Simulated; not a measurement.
TaSi₂: several calculations on one system

## 1. Relaxation

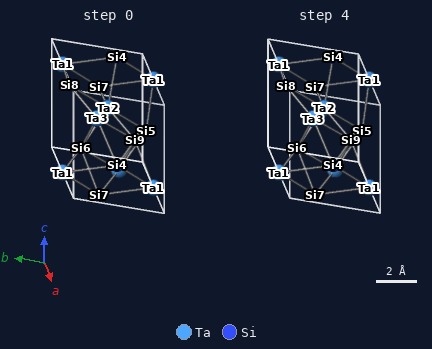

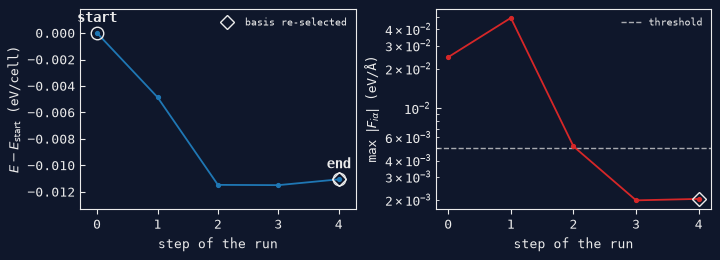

First and last geometry of a relaxation of a crystal of TaSi₂ (set up in P6_422), with the history of the run. Style: ball-and-stick. Shown: the cell of the calculation, from a free direction.

The calculation used an electronic-structure code, DFT PBEsol, scalar-relativistic, plane waves, PAW. Settings: plane-wave cutoff 420 eV; k-point mesh 12 × 12 × 6; occupations gaussian; smearing width 0.1 eV; no spin polarisation; cell and atoms relaxed; force threshold 0.005 eV/Å; at most 80 steps.

> Read the history and describe the run.

It converged. After 3 accepted moves (4 points after the start) the energy has fallen by 11.1 meV per cell of the calculation. The largest force component goes from 0.025 to 0.002 eV/Å. Pressure: −2.21 GPa at the start and −0.01 GPa at the end. The SCF was repeated once at an unchanged geometry on a basis and grid sized afresh for the cell, which shifted the energy by 0.4 meV per cell of the calculation at most. The atoms keep their places relative to the cell (all moves are under 0.005 Å). The drawn cell changes as follows: a = b 4.784 → 4.761 Å (−0.5 %), c 6.570 → 6.556 Å (−0.2 %); the volume changes by −1.2 %. Near-neighbour distances that change, for instance: Ta1–Si4 2.826 → 2.810 Å, Ta1–Si4 (another image) 2.731 → 2.719 Å, Ta1–Ta2 3.243 → 3.232 Å, Ta1–Si5 2.607 → 2.599 Å. The space group stays P6_422 (No. 181). The run took 100 s on 2 threads of Arm Neoverse V1, with other jobs on the host, peak memory 0.59 GiB.

```csv
step,"E − E(0), meV/atom","largest force component, eV/Å","pressure, GPa","volume, Å³/atom",note
0,0.00,0.0245,-2.21,14.468,
1,-0.54,0.0488,1.71,14.174,
2,-1.27,0.0051,-0.05,14.303,
3,-1.28,0.0020,-0.01,14.300,
4,-1.23,0.0020,-0.01,14.300,"same geometry, new basis"
```

## 2. A change

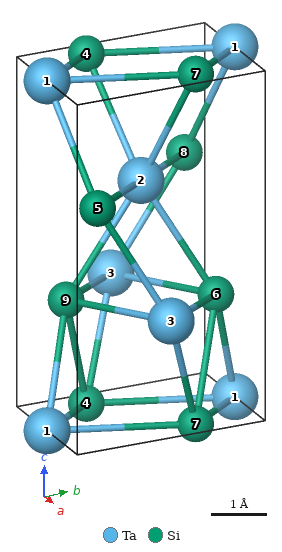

Reference structure: solid TaSi2 (set up in P6_422). The picture is a ball-and-stick view of the cell of the calculation, seen slightly off an axis.

Theory: DFT PBEsol, scalar-relativistic, plane waves, PAW. (plane-wave cutoff 420 eV; k-point mesh 12 × 12 × 6; occupations gaussian; smearing width 0.1 eV; no spin polarisation)

The variant: The crystal is put under a hydrostatic pressure of 10 GPa. Cell and atoms are relaxed at that pressure.

Input file:
```yaml
crystal:
  lattice:
    - [4.6828612286, 0.0, 0.0]
    - [-2.3414306143, 4.0554767864, 0.0]
    - [0.0, 0.0, 6.4652107787]
  atoms:
    - { symbol: Ta, position: [0.5, 0.0, 0.0] }
    - { symbol: Ta, position: [0.5, 0.5, 0.6666666667] }
    - { symbol: Ta, position: [0.0, 0.5, 0.3333333333] }
    - { symbol: Si, position: [0.1593375956, 0.3186751913, 0.0] }
    - { symbol: Si, position: [0.8406624044, 0.1593375956, 0.6666666667] }
    - { symbol: Si, position: [0.6813248087, 0.8406624044, 0.3333333333] }
    - { symbol: Si, position: [0.8406624044, 0.6813248087, 0.0] }
    - { symbol: Si, position: [0.1593375956, 0.8406624044, 0.6666666667] }
    - { symbol: Si, position: [0.3186751913, 0.1593375956, 0.3333333333] }
basis:
  ecutwfc: 420
kpoints:
  mp_grid: { grid: [12, 12, 6] }
hamiltonian:
  xc: pbesol
scf:
  occupations: { method: gaussian, width: 0.1 }
output:
  forces: true
  stress: true
  eigenvalues: true
relax:
  adjacent_minimum: "off"
  f_tol: 0.008
  max_steps: 50
  cell: { stress_tol: 0.08, p_target: 10.0 }
```

Launched with:
```bash
dft run input.yaml --threads 2 --pin off --max-ram 5120MiB --backend cpu --events-out ev --progress --plain --runs-dir out
```

> Predict the response.

The energy rises by 19.4 meV per atom. The pressure goes from 0.0 to 10.0 GPa. The volume changes by −4.5 %, with a = b 4.761 → 4.680 Å (−1.7 %), c 6.556 → 6.476 Å (−1.2 %). The atoms keep their places relative to the cell (all moves are under 0.005 Å). Among the bonded contacts that change: Si–Ta 2.810 → 2.761 Å, Si–Ta 2.719 → 2.673 Å, Si–Si 2.627 → 2.585 Å, Si–Ta 2.599 → 2.563 Å. The space group stays P6_422 (No. 181).

Drawn alike, the variant:

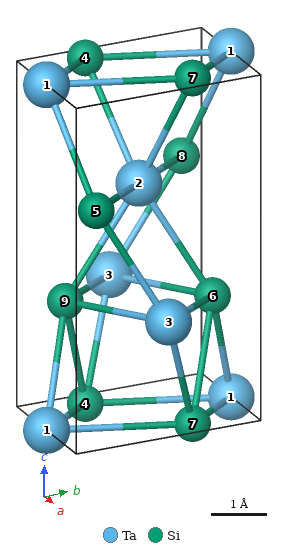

## 3. Series

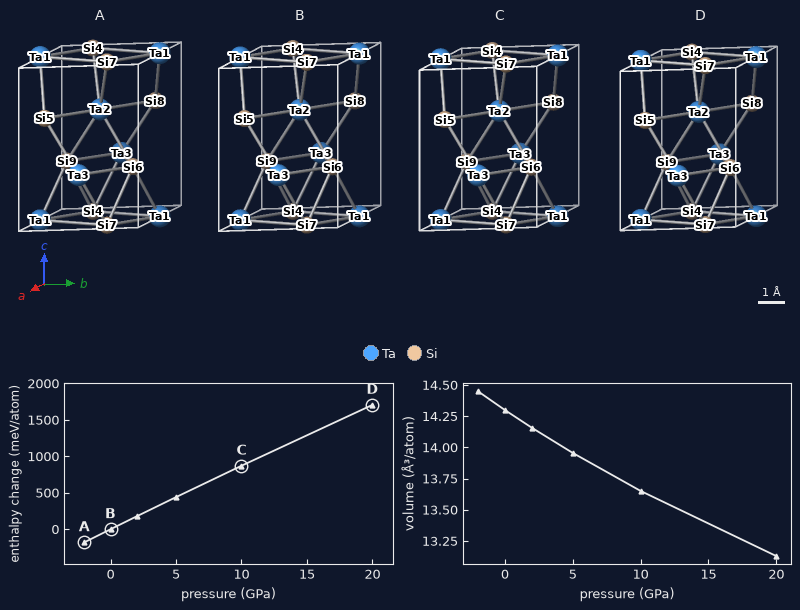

Members of a series of calculations on a crystal of TaSi$_{2}$ (set up in P6_422), marked on the first curve. The picture is a ball-and-stick view of the cell of the calculation, seen slightly off an axis.

Level of theory: DFT PBEsol, scalar-relativistic, plane waves, PAW. (plane-wave cutoff 420 eV; k-point mesh 12 × 12 × 6; occupations gaussian; smearing width 0.1 eV; no spin polarisation)

Describe the series.

The structure is relaxed at several pressures. A (pressure −2.0 GPa): enthalpy change −179 meV/atom, volume 14.45 Å³ per atom. B (pressure 0.0 GPa): enthalpy change 0.0 meV/atom, volume 14.30 Å³ per atom. C (pressure 10.0 GPa): enthalpy change 871 meV/atom, volume 13.65 Å³ per atom. D (pressure 20.0 GPa): enthalpy change 1707 meV/atom, volume 13.13 Å³ per atom. The rest compares A with D. The drawn cell changes as follows: a = b 4.780 → 4.614 Å (−3.5 %), c 6.574 → 6.408 Å (−2.5 %); the volume changes by −9.1 %. Among the bonded contacts that change: Si–Ta 2.821 → 2.721 Å, Si–Ta 2.729 → 2.636 Å, Si–Si 2.637 → 2.551 Å.
